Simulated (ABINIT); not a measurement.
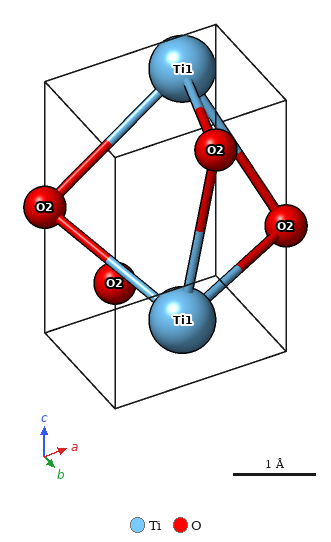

*The input geometry (ball-and-stick view of the cell of the calculation, seen at an oblique angle; atoms are numbered from 1 in the order of the input). An atom can appear more than once, as a periodic image.*

Near neighbours in the periodic cell (some may lie outside the picture): Ti has 6 O at 2.38 Å; O has 6 Ti at 2.38 Å.

Single-point calculation, with input and output: TiO

The run: single-point calculation of TiO (P-6m2, 2 atoms in the cell). Method and program: Kohn-Sham DFT of a periodic cell, LDA, JTH PAW LDA v2.0, no spin polarisation (ABINIT 10.8.3).

The structure derives from an entry of the Crystallography Open Database.

## Input file
```
# Pseudopotentials
pp_dirpath "./"
pseudos "Ti.LDA_PW-JTH.xml, O.LDA_PW-JTH.xml"

# Structure
acell 3.031 3.031 3.2377 Angstrom
rprim
     1.0000000000     0.0000000000     0.0000000000
    -0.5000000000     0.8660254038     0.0000000000
     0.0000000000     0.0000000000     1.0000000000
ntypat 2
znucl 22 8
natom 2
typat 1 2
xcart
     1.5155000002     0.8749743329     0.0000000000
     0.0000000000     0.0000000000     1.6188500000 Angstrom

# Plane-wave basis
ecut 23.0
pawecutdg 45.0

# k points
kptopt 1
ngkpt 10 10 8
nshiftk 1
shiftk 0.0 0.0 0.0

# Exchange and correlation
ixc 7

# Bands and occupations
nband 11
occopt 3
tsmear 0.05 eV

# SCF cycle
nstep 100
tolvrs 1.0e-9

# Output
iomode 3
prtwf 0
prtden 0
prteig 0
prtebands 0
enunit 1
```

Hardware: 1 thread of Arm Neoverse V1, 24 GiB of memory available, shared host.

Run as:
```bash
abinit run.abi > log 2>&1
```

## Log
```
.Version 10.8.3 of ABINIT
 Symmetries : space group P-6 m 2 (#187); Bravais hP (primitive hexag.)
================================================================================
 Values of the parameters that define the memory need of the present run
     intxc =       0    ionmov =       0      iscf =      17    lmnmax =      18
     lnmax =       6     mgfft =      30  mpssoang =       3    mqgrid =    3001
     natom =       2  nloc_mem =       2    nspden =       1   nspinor =       1
    nsppol =       1      nsym =      12    n1xccc =       1    ntypat =       2
    occopt =       3   xclevel =       1
       mpw =         928          nfft =       21870          nkpt =          70
 PAW method is used; the additional fine FFT grid is defined by:
   mgfftf=        40    nfftf =     51840
================================================================================
================================================================================

--------------------------------------------------------------------------------
------------- Echo of variables that govern the present computation ------------
--------------------------------------------------------------------------------
 -outvars: echo values of preprocessed input variables --------
            acell      5.7277598876E+00  5.7277598876E+00  6.1183662779E+00 Bohr
              amu      4.78800000E+01  1.59994000E+01
             ecut      2.30000000E+01 Hartree
           enunit           1
                       outvar_i_n : Printing only first  50 k-points.
              ixc           7
                       outvar_i_n : Printing only first  50 k-points.
         kptrlatt       10    0    0      0   10    0      0    0    8
          kptrlen      4.89469302E+01
            natom           2
            nband          11
            ngfft          27      27      30
          ngfftdg          36      36      40
             nkpt          70
            nstep         100
             nsym          12
           ntypat           2
                       prtocc : prtvol=0, do not print more k-points.
           occopt           3
        pawecutdg      4.50000000E+01 Hartree
           prtden           0
        prtebands           0
           prteig           0
            prtwf           0
            rprim      1.0000000000E+00  0.0000000000E+00  0.0000000000E+00
                      -5.0000000000E-01  8.6602540380E-01  0.0000000000E+00
                       0.0000000000E+00  0.0000000000E+00  1.0000000000E+00
          spgroup         187
           tolvrs      1.00000000E-09
           tsmear      1.83746611E-03 Hartree
            typat      1  2
           useylm           1
                       outvars : Printing only first  50 k-points.
           xangst      1.5155000002E+00  8.7497433290E-01  0.0000000000E+00
                       1.9999984757E-10 -7.2600183353E-11  1.6188500000E+00
            xcart      2.8638799442E+00  1.6534618564E+00  0.0000000000E+00
                       3.7794493713E-10 -1.3719446323E-10  3.0591831389E+00
             xred      6.6666666672E-01  3.3333333331E-01  0.0000000000E+00
                       5.2155761191E-11 -2.7658024019E-11  5.0000000000E-01
            znucl       22.00000    8.00000

================================================================================

 chkinp: Checking input parameters for consistency.

================================================================================
== DATASET  1 ==================================================================

--- !DatasetInfo
iteration_state: {dtset: 1, }
dimensions: {natom: 2, nkpt: 70, mband: 11, nsppol: 1, nspinor: 1, nspden: 1, mpw: 928, }
cutoff_energies: {ecut:  23.0, pawecutdg:  45.0, }
electrons: {nelect:   1.80000000E+01, charge:   0.00000000E+00, occopt:   3.00000000E+00, tsmear:   1.83746611E-03, }
meta: {optdriver: 0, ionmov: 0, optcell: 0, iscf: 17, paral_kgb: 0, }
...

 Exchange-correlation functional for the present dataset will be:
  LDA: Perdew-Wang 92 LSD fit to Ceperley-Alder data - ixc=7
  J.P.Perdew and Y.Wang, PRB 45, 13244 (1992)

 Real(R)+Recip(G) space primitive vectors, cartesian coordinates (Bohr,Bohr^-1):
 R(1)=  5.7277599  0.0000000  0.0000000  G(1)=  0.1745883  0.1007986  0.0000000
 R(2)= -2.8638799  4.9603856  0.0000000  G(2)=  0.0000000  0.2015972  0.0000000
 R(3)=  0.0000000  0.0000000  6.1183663  G(3)=  0.0000000  0.0000000  0.1634423
 Unit cell volume ucvol=  1.7383440E+02 bohr^3
 Angles (23,13,12)=  9.00000000E+01  9.00000000E+01  1.20000000E+02 degrees

 Coarse grid specifications (used for wave-functions):

 getcut: wavevector=  0.0000  0.0000  0.0000  ngfft=  27  27  30
         ecut(hartree)=     23.000   => boxcut(ratio)=   2.10469

 Fine grid specifications (used for densities):

 getcut: wavevector=  0.0000  0.0000  0.0000  ngfft=  36  36  40
         ecut(hartree)=     45.000   => boxcut(ratio)=   2.08136

--- Pseudopotential description ------------------------------------------------
- pspini: atom type   1  psp file is ./Ti.LDA_PW-JTH.xml
 Pseudopotential format is: paw10
 basis_size (lnmax)=  6 (lmn_size= 18), orbitals=   0   0   1   1   2   2
 Spheres core radius: rc_sph= 2.30802695
 Shapefunction is BESSEL type: shapef(r,l)=aa(1,l)*jl(q(1,l)*r)+aa(2,l)*jl(q(2,l)*r)
 Radius for shape functions =  2.01037111
 Compensation charge density is not taken into account in XC energy/potential

- pspini: atom type   2  psp file is ./O.LDA_PW-JTH.xml
 Pseudopotential format is: paw10
 basis_size (lnmax)=  4 (lmn_size=  8), orbitals=   0   0   1   1
 Spheres core radius: rc_sph= 1.41465230
 Shapefunction is SIN type: shapef(r)=[sin(pi*r/rshp)/(pi*r/rshp)]**2
 Radius for shape functions =  1.20231231
 Compensation charge density is not taken into account in XC energy/potential

   5.29492250E+02                                ecore*ucvol(ha*bohr**3)
--------------------------------------------------------------------------------

================================================================================

--- !BeginCycle
iteration_state: {dtset: 1, }
solver: {iscf: 17, nstep: 100, nline: 4, wfoptalg: 10, }
tolerances: {tolvrs: 1.00E-09, }
...

     iter   Etot(hartree)      deltaE(h)  residm     nres2
 ETOT  1  -73.956002589470    -7.396E+01 5.035E+00 3.447E+00
 ETOT  2  -74.996250790663    -1.040E+00 8.732E-02 2.304E+01
 ETOT  3  -75.016564866070    -2.031E-02 9.797E-02 3.054E+01
 ETOT  4  -74.939776844992     7.679E-02 4.528E-02 6.256E-01
 ETOT  5  -74.942884664945    -3.108E-03 1.266E-02 9.914E-01
 ETOT  6  -74.940751614883     2.133E-03 1.717E-02 7.405E-03
 ETOT  7  -74.940921470620    -1.699E-04 1.568E-03 1.483E-02
 ETOT  8  -74.940909166301     1.230E-05 1.118E-02 6.329E-03
 ETOT  9  -74.940900898515     8.268E-06 1.853E-03 1.111E-03
 ETOT 10  -74.940899187234     1.711E-06 3.588E-03 3.934E-05
 ETOT 11  -74.940899240549    -5.331E-08 9.858E-04 1.660E-05
 ETOT 12  -74.940899219121     2.143E-08 1.045E-03 3.320E-07
 ETOT 13  -74.940899220044    -9.235E-10 6.149E-04 6.376E-08
 ETOT 14  -74.940899220071    -2.669E-11 1.388E-03 5.531E-09
 ETOT 15  -74.940899220091    -2.022E-11 5.314E-04 5.887E-10

 At SCF step   15       nres2   =  5.89E-10 < tolvrs=  1.00E-09 =>converged.

 Cartesian components of stress tensor (hartree/bohr^3)
  sigma(1 1)=  1.28890196E-03  sigma(3 2)=  0.00000000E+00
  sigma(2 2)=  1.28890195E-03  sigma(3 1)=  0.00000000E+00
  sigma(3 3)=  2.01262429E-03  sigma(2 1)=  0.00000000E+00

--- !ResultsGS
iteration_state: {dtset: 1, }
comment   : Summary of ground state results
lattice_vectors:
- [  5.7277599,   0.0000000,   0.0000000, ]
- [ -2.8638799,   4.9603856,   0.0000000, ]
- [  0.0000000,   0.0000000,   6.1183663, ]
lattice_lengths: [   5.72776,    5.72776,    6.11837, ]
lattice_angles: [ 90.000,  90.000, 120.000, ] # degrees, (23, 13, 12)
lattice_volume:   1.7383440E+02
convergence: {deltae: -2.022E-11, res2:  5.887E-10, residm:  5.314E-04, diffor: null, }
etotal    :  -7.49408992E+01
entropy   :   0.00000000E+00
fermie    :   2.56884822E-01
cartesian_stress_tensor: # hartree/bohr^3
- [  1.28890196E-03,   0.00000000E+00,   0.00000000E+00, ]
- [  0.00000000E+00,   1.28890195E-03,   0.00000000E+00, ]
- [  0.00000000E+00,   0.00000000E+00,   2.01262429E-03, ]
pressure_GPa:  -4.5018E+01
xred      :
- [  6.6667E-01,   3.3333E-01,   0.0000E+00, Ti]
- [  5.2156E-11,  -2.7658E-11,   5.0000E-01,  O]
cartesian_forces: # hartree/bohr
- [  0.00000000E+00,   0.00000000E+00,  -0.00000000E+00, ]
- [  0.00000000E+00,   0.00000000E+00,  -0.00000000E+00, ]
force_length_stats: {min:   0.00000000E+00, max:   0.00000000E+00, mean:   0.00000000E+00, }
...

 Integrated electronic density in atomic spheres:
 ------------------------------------------------
 Atom  Sphere_radius  Integrated_density
    1        2.30803          9.99416048
    2        1.41465          4.42647011

================================================================================

 ----iterations are completed or convergence reached----

 Mean square residual over all n,k,spin=   39.843E-07; max=  53.145E-05
 reduced coordinates (array xred) for    2 atoms
       0.666666666719      0.333333333306      0.000000000000
       0.000000000052     -0.000000000028      0.500000000000
 rms dE/dt=  1.2437E-27; max dE/dt=  2.1541E-27; dE/dt below (all hartree)
    1       0.000000000000      0.000000000000      0.000000000000
    2       0.000000000000      0.000000000000      0.000000000000

 cartesian coordinates (angstrom) at end:
    1      1.51550000020000     0.87497433290000     0.00000000000000
    2      0.00000000020000    -0.00000000007260     1.61885000000000

 cartesian forces (hartree/bohr) at end:
    1      0.00000000000000     0.00000000000000    -0.00000000000000
    2      0.00000000000000     0.00000000000000    -0.00000000000000
 frms,max,avg= 0.0000000E+00 0.0000000E+00   0.000E+00  0.000E+00  0.000E+00 h/b

 cartesian forces (eV/Angstrom) at end:
    1      0.00000000000000     0.00000000000000    -0.00000000000000
    2      0.00000000000000     0.00000000000000    -0.00000000000000
 frms,max,avg= 0.0000000E+00 0.0000000E+00   0.000E+00  0.000E+00  0.000E+00 e/A
 length scales=  5.727759887626  5.727759887626  6.118366277852 bohr
              =  3.031000000000  3.031000000000  3.237700000000 angstroms
 Fermi (or HOMO) energy (eV) =   6.99019   Average Vxc (eV)= -11.32645
 Eigenvalues (   eV  ) for nkpt=  70  k points:
 kpt#   1, nband= 11, wtk=  0.00125, kpt=  0.0000  0.0000  0.0000 (reduced coord)
 -50.40196  -27.00735  -26.66867  -26.66867  -12.35976    2.55341    3.17774    3.17774
   4.67249    7.56871    8.00880
 prteigrs : prtvol=0 or 1, do not print more k-points.

--- !EnergyTerms
iteration_state     : {dtset: 1, }
comment             : Components of total free energy in Hartree
kinetic             :  1.50044713883705E+01
hartree             :  1.48121576810658E+01
xc                  : -6.03901278913171E+00
Ewald energy        : -5.54242365493789E+01
psp_core            :  3.04595789869984E+00
local_psp           : -4.71768960994503E+01
PAW spherical_terms :  8.36695452776867E-01
internal            : -7.49408630170479E+01
'-kT*entropy'       : -3.96770102258795E-05
total_energy        : -7.49409026940581E+01
total_energy_eV     : -2.03924584883049E+03
...

--- !EnergyTermsDC
iteration_state     : {dtset: 1, }
comment             : '"Double-counting" decomposition of free energy'
band_energy         : -9.64731637687195E+00
Ewald energy        : -5.54242365493789E+01
psp_core            :  3.04595789869984E+00
xc_dc               : -1.35424594574352E+01
PAW spherical_terms :  6.27194941905352E-01
internal            : -7.49408595430808E+01
'-kT*entropy'       : -3.96770102258795E-05
total_energy_dc     : -7.49408992200911E+01
total_energy_dc_eV  : -2.03924575429903E+03
...

--- !EnergyTermsWithPAWCore
iteration_state     : {dtset: 1, }
comment             : 'Components of total free energy, including PAW core contributions'
Total energy        : -9.26880994023876E+02
Total energy DC     : -9.26880990549909E+02
Total energy (eV)   : -2.52217167324425E+04
Total energy DC (eV): -2.52217166379110E+04
...

 Cartesian components of stress tensor (hartree/bohr^3)
  sigma(1 1)=  1.28890196E-03  sigma(3 2)=  0.00000000E+00
  sigma(2 2)=  1.28890195E-03  sigma(3 1)=  0.00000000E+00
  sigma(3 3)=  2.01262429E-03  sigma(2 1)=  0.00000000E+00

-Cartesian components of stress tensor (GPa)         [Pressure= -4.5018E+01 GPa]
- sigma(1 1)=  3.79208047E+01  sigma(3 2)=  0.00000000E+00
- sigma(2 2)=  3.79208047E+01  sigma(3 1)=  0.00000000E+00
- sigma(3 3)=  5.92134511E+01  sigma(2 1)=  0.00000000E+00

== END DATASET(S) ==============================================================
================================================================================

 -outvars: echo values of variables after computation  --------
            acell      5.7277598876E+00  5.7277598876E+00  6.1183662779E+00 Bohr
           etotal     -7.4940899220E+01
            fcart      0.0000000000E+00  0.0000000000E+00 -0.0000000000E+00
                       0.0000000000E+00  0.0000000000E+00 -0.0000000000E+00
            rprim      1.0000000000E+00  0.0000000000E+00  0.0000000000E+00
                      -5.0000000000E-01  8.6602540380E-01  0.0000000000E+00
                       0.0000000000E+00  0.0000000000E+00  1.0000000000E+00
           strten      1.2889019554E-03  1.2889019547E-03  2.0126242947E-03
                       0.0000000000E+00  0.0000000000E+00  0.0000000000E+00
           xangst      1.5155000002E+00  8.7497433290E-01  0.0000000000E+00
                       1.9999984757E-10 -7.2600183353E-11  1.6188500000E+00
             xred      6.6666666672E-01  3.3333333331E-01  0.0000000000E+00
                       5.2155761191E-11 -2.7658024019E-11  5.0000000000E-01
 Calculation completed.
```

## Key numbers

- outcome: converged
- space group (tolerance 0.01 Å): P-6m2 (187)
- electrons treated: 18
- free energy: −2039.2458 eV
- Fermi energy: 6.990 eV
- gap on the k-point mesh: none (metallic)
- pressure: −45.02 GPa
- largest force (length of the vector): under 0.001 eV/Å
- wall time: 28 s
- peak memory: 0.1 GiB

## Remarks

The cell is under a tension of 45 GPa at this level, so it is not at its volume of zero pressure.
